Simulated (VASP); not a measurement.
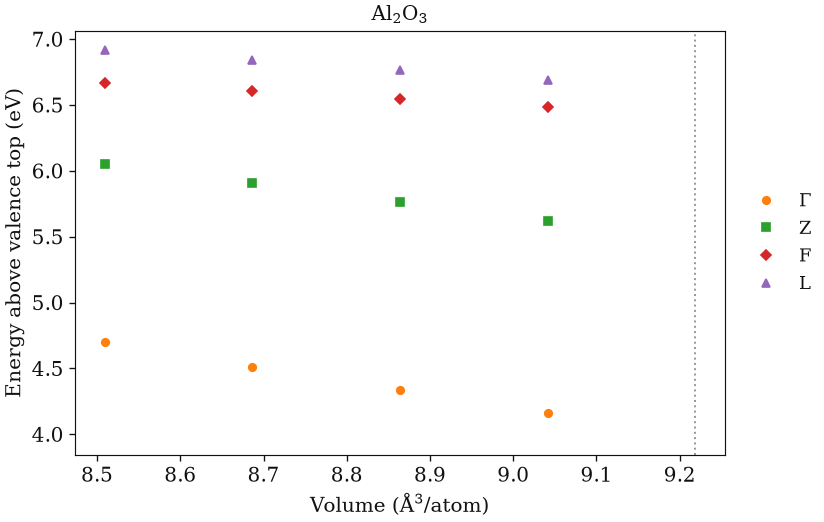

Lowest conduction level at each named k point, counted from the valence-band top at Γ. In reduced coordinates of the cell that was run, Z is (0.5, 0.5, 0.5), F is (0.5, 0.5, 0) and L is (0.5, 0, 0). One run is left out (dotted line).

System: Al₂O₃, space group R3m, 5 atoms in the primitive cell. The cell is scaled at fixed shape and fractional positions. At 8.86 Å³/atom, a = 2.992 Å, c = 17.148 Å (hexagonal axes). VASP 6.6.1; LDA, VASP PAW LDA potentials, release 64 (Al, O), no spin polarisation, no spin-orbit coupling, 8×8×8 k mesh, 520 eV cutoff, Gaussian smearing of 0.02 eV.

| volume | Γ (eV) | Z (eV) | F (eV) | L (eV) | pressure (GPa) |
| --- | --- | --- | --- | --- | --- |
| 8.51 Å³/atom | 4.70 | 6.05 | 6.67 | 6.92 | 11.1 |
| 8.69 Å³/atom | 4.51 | 5.91 | 6.61 | 6.84 | 5.5 |
| 8.86 Å³/atom | 4.33 | 5.76 | 6.55 | 6.76 | 0.4 |
| 9.04 Å³/atom | 4.16 | 5.62 | 6.49 | 6.69 | −4.2 |

### Fill in the row for 9.22 Å³/atom.

Fits through the other points against the logarithm of the volume give 3.98 eV at Γ, 5.48 eV at Z, 6.43 eV at F and 6.62 eV at L (straight lines). The run itself gives 3.99, 5.48, 6.42 and 6.61 eV, within 0.01 eV of the estimates.

### Which of these conduction levels is lowest, and does that change?

The lowest is the one at Γ, over the whole range, so among these points the gap stays direct.

LDA, GGA and most meta-GGA functionals understate gaps. The usual form of Al2O3 is corundum.

Time and hardware: 5 timed runs behind this (LDA equation of state; inputs of 5 atoms) took 63 to 65 s of wall time each (median 65 s), on 2 MPI ranks of Intel Xeon Platinum 8175M (Skylake/Cascade Lake). Launch command: `mpirun -np 2 vasp_std > vasp.out`. The hosts were shared, so the times are rough.
